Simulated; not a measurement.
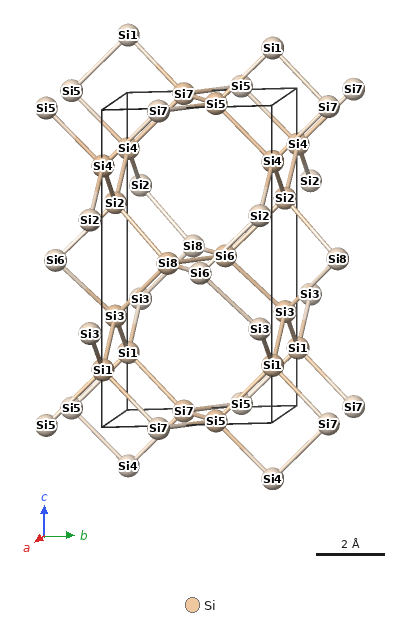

Fig. 1: The structure (ball-and-stick view of the cell of the calculation, seen slightly off an axis; neighbours outside the cell are drawn fainter; atoms are numbered from 1 in the order of the input). An atom can appear more than once, as a periodic image. Near neighbours in the periodic cell (some may lie outside the picture): Si has 4 Si at 2.32 to 2.45 Å.

# Single-point calculation of Si

- system: Si (Amm2, 8 atoms in the cell)
- method: DFT PBE, scalar-relativistic, plane waves, PAW, PAW set soft_1, no spin polarisation

The structure derives from a Materials Project entry. Figures and captions count atoms from 1; the log counts them from 0 in places.

## Input
```yaml
crystal:
  lattice:
    - [0.0, 0.0, 3.8608359371]
    - [3.3455832253, -3.3455832253, -1.9304179686]
    - [6.6911664507, 6.6911664507, 0.0]
  atoms:
    - { symbol: Si, position: [-0.0465920892, 0.0, 0.1786105076] }
    - { symbol: Si, position: [0.465469761, 0.0, 0.6786105076] }
    - { symbol: Si, position: [0.465469761, 0.0, 0.3213894924] }
    - { symbol: Si, position: [-0.0465920892, 0.0, 0.8213894924] }
    - { symbol: Si, position: [0.7957473771, 0.6427789847, 0.0] }
    - { symbol: Si, position: [0.4281539358, 0.6427789847, 0.5] }
    - { symbol: Si, position: [0.1529683924, 0.3572210153, 0.0] }
    - { symbol: Si, position: [0.7853749511, 0.3572210153, 0.5] }
basis:
  ecutwfc: 420
kpoints:
  mp_grid: { grid: [10, 10, 4] }
hamiltonian:
  xc: pbe
  pseudopotentials: { kind: paw, paw: { folder: soft_1 } }
scf:
  occupations: { method: gaussian, width: 0.05 }
output:
  forces: true
  stress: true
  eigenvalues: true
  write_density: true
  write_potential: true
  elf: true
  volumetric_format: npy
```

Run on 2 threads of Arm Neoverse N1, 98 GiB of memory available, shared host.

Run as:
```bash
dft run input.yaml --threads 2 --pin off --max-ram 4096MiB --backend cpu --events-out ev --progress --plain --runs-dir out
```

## Log
```
Engine: dft, aarch64-unknown-linux-gnu
Pseudopotentials: kind: paw
Pseudopotential: Si, paw, valence charge 4, recommended cutoff 420 eV (normal), [file]
Functional definition: PBE
  parameter kappa = 0.804
  parameter beta = 0.06672455060314922
  exchange = pbe_x(kappa = kappa, mu = beta*pi^2/3)
  correlation = pbe_c(beta = beta)
Crystal: 8 atoms, lattice volume = 172.856 Å³
Basis set: ecut = 420 eV, 3399 PW (Γ), exchange–correlation on 54×72×128 points (8 copies of the dense FFT grid, shifted against one another)
Bands: 24, of which v1, the nominal top of the filled ones, is band 16 counted from 1 (15 counted from 0)
Symmetry: 4 space group operations
Space group: Amm2 (ITA 38), of the structure as read, at distance tolerance 5.6e-5 Å
k-points: 93 of 400 (time reversal used)
Non-local potential: Si, projectors of the file, l = 0: 2, l = 1: 2, l = 2: 1
PAW form: soft (Blöchl's): semilocal exchange-correlation on the pseudo side does not see the compensation charge
PAW one-centre angular grid: Si, 110 points (default); XC on 64 Gauss nodes
Initial density: superposition of atomic densities (chi_scale 0.1, normalization cell)
Initial wavefunctions: pseudopotential atomic-orbital guess
Functional: x = pbe(κ = 0.804, μ = 0.2195149727645171), c = pbe(β = 0.06672455060314922)
SCF iter   1: F=—  HF=-5086.016358 eV  |F-HF|=—  |Δ(HF+E_count)|=         —  Δρ=4.31e-2  dr2=3.28e0  ethr=3.10e-3  ⟨swp⟩=8.5  Hψ=14955  notcnv=0  defer=1
preconditioner: auto → Resta (q_TF=auto, 2.060 Å⁻¹)  ε∞=5.3  [insulator: Δε(μ)=0.164 eV  Ē_g=7.726 eV  σ=0.050 eV  W_gap=0.98  n_scr=28 (ndim 8)  ℏωp=16.0 eV  f_vac=0.000  D(μ)=0.01/eV (n_scr^D=0)  ε∞_Penn≈5.3]
SCF iter   2: F=—  HF=-5085.463572 eV  |F-HF|=—  |Δ(HF+E_count)|=   5.53e-1  Δρ=2.47e-2  dr2=1.13e0  ethr=3.10e-3  ⟨swp⟩=1.4  Hψ=3052  notcnv=0  defer=50
preconditioner: auto → Kerker (q_TF=auto, 2.060 Å⁻¹)  [metal: Δε(μ)=0.027 eV  Ē_g=7.656 eV  σ=0.050 eV  W_gap=0.28  n_scr=28 (ndim 8)  ℏωp=16.0 eV  f_vac=0.000  D(μ)=0.25/eV (n_scr^D=0)]
SCF iter   3: F=—  HF=-5085.201509 eV  |F-HF|=—  |Δ(HF+E_count)|=   2.62e-1  Δρ=2.75e-3  dr2=2.36e-2  ethr=3.10e-3  ⟨swp⟩=3.0  Hψ=3935  notcnv=0  defer=50
SCF iter   4: F=—  HF=-5085.213680 eV  |F-HF|=—  |Δ(HF+E_count)|=   1.22e-2  Δρ=7.32e-4  dr2=2.46e-3  ethr=7.38e-5  ⟨swp⟩=2.0  Hψ=3603  notcnv=0  defer=247
SCF iter   5: F=—  HF=-5085.214906 eV  |F-HF|=—  |Δ(HF+E_count)|=   1.23e-3  Δρ=2.46e-4  dr2=2.50e-4  ethr=7.70e-6  ⟨swp⟩=2.9  Hψ=3601  notcnv=0  defer=247
SCF iter   6: F=—  HF=-5085.215118 eV  |F-HF|=—  |Δ(HF+E_count)|=   2.12e-4  Δρ=5.36e-5  dr2=1.61e-5  ethr=7.80e-7  ⟨swp⟩=2.0  Hψ=3450  notcnv=0  defer=247
SCF iter   7: F=—  HF=-5085.215151 eV  |F-HF|=—  |Δ(HF+E_count)|=   3.33e-5  Δρ=1.67e-5  dr2=1.81e-6  ethr=5.04e-8  ⟨swp⟩=2.7  Hψ=3820  notcnv=0  defer=247
SCF iter   8: F=-5085.215151 eV  HF=-5085.215151 eV  |F-HF|=1.11e-7  |Δ(HF+E_count)|=   4.07e-7  Δρ=4.71e-6  dr2=6.04e-8  ethr=3.13e-10  ⟨swp⟩=16.1  Hψ=19972  notcnv=0
SCF 1 converged in 8 iterations: F = -5085.215151 eV  dr2 = 6.04e-8
  greatest PAW one-centre occupation: 0.631 electrons in one spin orbital (limit 2), on the Si atom at site 7 (counted from 0), in its partial waves of l = 0
SCF converged after 8 iterations
Free energy (F): -5085.215151 eV
Harris-Foulkes:  -5085.215151 eV  (|F-HF|=1.11e-7)
Internal energy: -5085.214521 eV  (E = F + TS)
E sigma→0 (E₀):  -5085.214836 eV
Entropy (-TS):   -0.000630 eV (-0.079 meV/atom)
Fermi energy:    5.720820 eV
--- Per-component energies (eV) ---
  E_band       = 17.059456
  E_kinetic    = 319.909857
  E_local      = -249.979101  (includes V_loc(G=0)·N_el)
  E_nonlocal   = 180.829445
  E_hartree    = 78.263075
  E_xc         = -448.863734
  E_vxc        = -378.209662  (∫ρ·V_xc dr)
  E_paw        = -4091.735213  (= ΣΔE_a)
  E_vpaw       = -12.017705  (= ΣTr[D̂ρ^β])
  E_aug_tail   = 0.000304  (compensation charges beyond the density's cutoff)
  E_ewald      = -873.639154
  E_smearing   = -0.000630  (= −TS)
  E_closure    = 0.000000  (closes the sum)
  Σ components = -5085.215151   (vs F -5085.215151, Δ=0.00e0)
--- Forces (eV/Å), atoms counted from 1 ---
  atom   1  Si    -0.07609091    -0.07609091     0.41083211
  atom   2  Si    -0.33671343    -0.33671343     0.41453129
  atom   3  Si     0.33671343     0.33671343     0.41453129
  atom   4  Si     0.07609091     0.07609091     0.41083211
  atom   5  Si     0.00437143    -0.00437143     0.05186264
  atom   6  Si     0.34887414    -0.34887414    -0.87723218
  atom   7  Si    -0.00437143     0.00437143     0.05186264
  atom   8  Si    -0.34887414     0.34887414    -0.87723218
  max |Σ_I F_I| component: 1.23e-5 eV/Å
--- Stress (GPa, compression-positive) ---
       -1.106434       0.126125       0.000000
        0.126125      -1.106434      -0.000000
        0.000000      -0.000000      -0.828165
  P = ⅓ Tr σ = -1.0137 GPa (-10.137 kbar)
--- Band table (eV; the first three rows and the last of 93) ---
  k-point 0: bands = ["-6.2535", "-5.2494", "-4.3708", "-2.1627", "0.1899", "0.2068", "0.4209", "0.8307", "2.0606", "2.9333", "3.7199", "3.8222", "4.0583", "4.1754", "4.2141", "5.2946", "6.7155", "7.1138", "7.1226", "7.5331", "7.5839", "7.6981", "7.9275", "7.9623"]
  k-point 1: bands = ["-6.1690", "-5.5393", "-3.9482", "-2.4897", "0.2182", "0.2536", "0.3789", "0.7041", "2.4719", "3.2124", "3.7353", "3.7798", "4.0669", "4.1328", "4.1658", "4.7597", "6.6703", "6.7759", "7.1931", "7.5088", "7.6966", "7.7070", "7.8260", "8.0495"]
  k-point 2: bands = ["-5.9412", "-5.8985", "-3.2209", "-3.1850", "0.2739", "0.2990", "0.3816", "0.5207", "3.2543", "3.2715", "3.8002", "3.9279", "3.9576", "3.9858", "4.1012", "4.1545", "6.4243", "6.4339", "7.2344", "7.5807", "7.6166", "7.7608", "8.0717", "8.4952"]
  k-point 92: bands = ["-4.3438", "-4.1955", "-2.2581", "-2.2244", "-2.0083", "-1.9998", "-0.6124", "-0.4883", "1.2990", "1.3595", "2.9714", "3.0303", "3.2213", "3.3797", "3.6632", "3.6947", "6.7977", "6.9692", "7.5415", "7.6369", "8.1113", "8.2443", "9.1694", "9.1907"]
```

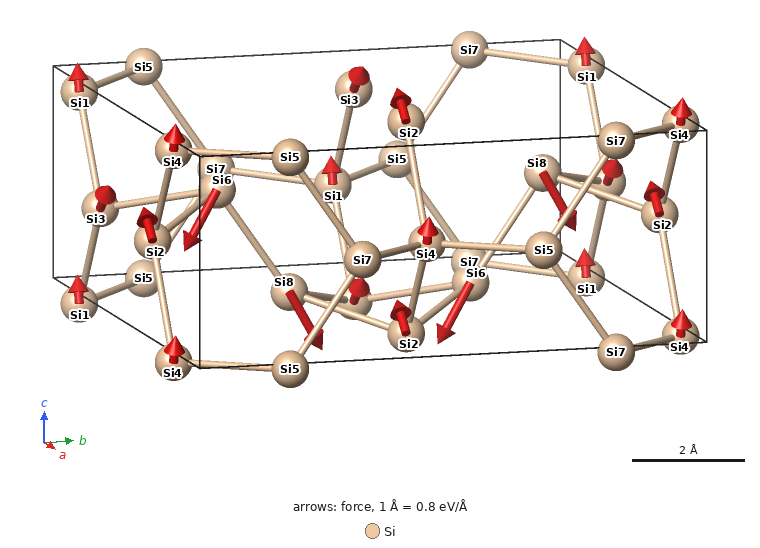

Fig. 2: Forces on the atoms as red arrows (ball-and-stick view of the cell 2 times as large as that of the calculation, set on its symmetry axes, seen slightly off an axis; atoms are numbered from 1 in the order of the input); the smallest are left out. The largest act on Si6, Si8 (1.01 eV/Å); Si2, Si3 (0.63 eV/Å); Si1, Si4 (0.42 eV/Å). The geometry is not a stationary point of this energy.

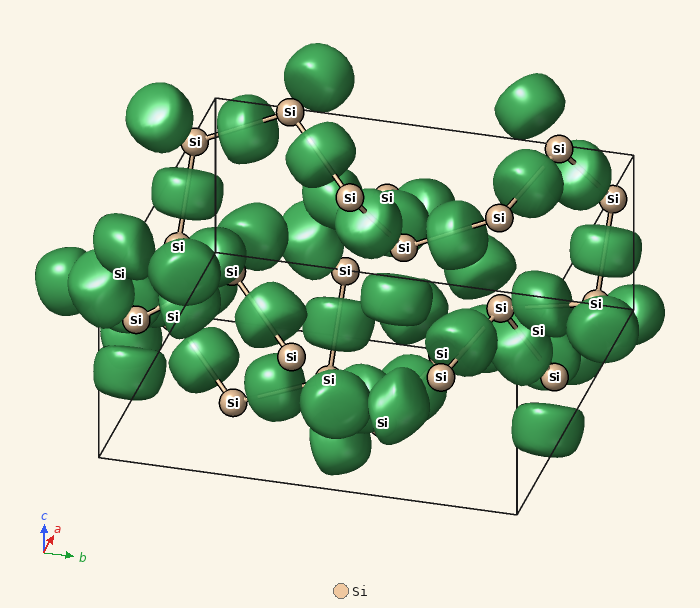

Fig. 3: Isosurface of the electron localisation function at 0.75 (green), seen at an oblique angle. Only the valence region is drawn (cores and ρ < 0.01 e/Å³ removed). Sticks mark near contacts. The outline is the cell set on symmetry axes. Values along some short contacts: Si–Si (2.32 Å): the ELF peaks at about 0.95 between the atoms (a covalent bond). In a PAW calculation such maps are meaningful between the atoms, not at the nuclei.

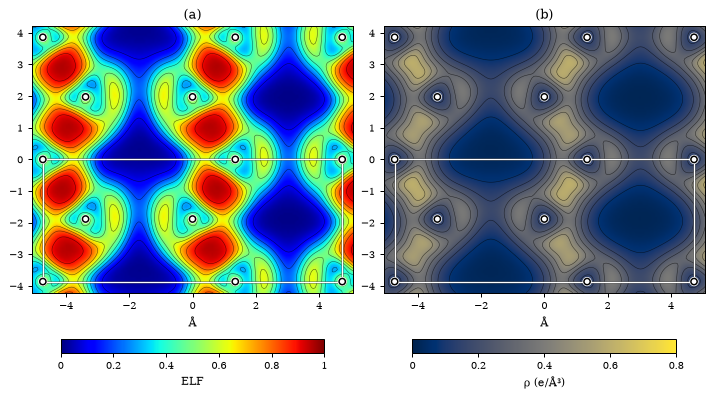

Fig. 4: (a) ELF; (b) valence electron density on the (010) plane of the conventional cell. Circles mark the nuclei in the plane (Si). The section cuts through Si sites. Si–Si (2.39 Å): the density is about 0.53 e/Å³ at the midpoint, a local maximum along the line; the ELF peaks at about 0.95 between the atoms (localised, shared-pair bonding). Away from the nuclei the density in this plane falls to 0.02 e/Å³ at its lowest.

## Key numbers

| quantity | value |
| --- | --- |
| outcome | converged |
| space group (tolerance 0.01 Å) | Amm2 (38) |
| electrons treated | 32 |
| free energy | −5085.2152 eV |
| Fermi energy | 5.721 eV |
| gap on the k-point mesh | none (metallic) |
| pressure | −1.01 GPa |
| largest force (length of the vector) | 1.006 eV/Å |
| wall time | 43 s (CPU time 85 s) |
| peak memory | 0.56 GiB |
